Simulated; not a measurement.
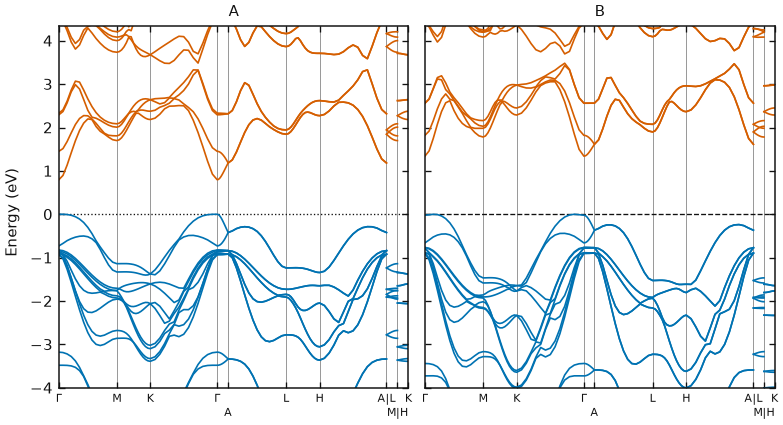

Band structures of two compounds with space group P6_3/mmc and 8 atoms in the cell that differ in one element, each in its own cell. Zero is the valence-band top, or the Fermi level for a metal. Level of theory: DFT PBE, scalar-relativistic, plane waves, PAW, no spin polarisation.

Which panel is which compound? They are GaSe and InSe.

A is InSe; B is GaSe. Gaps along the path: GaSe 1.34 eV, at 28.7 Å³ per atom; InSe 0.80 eV (direct), at 33.8 Å³ per atom. Going from Ga to the heavier In narrows the gap by 0.54 eV.

Cost: of two timed runs behind this (PBE single point), the shorter took 3.6 min of wall time and the longer 4.5 min, on one thread of AMD EPYC 7R43 (Zen 3) or Intel Xeon Platinum 8375C (Ice Lake). Shared hosts; development build.
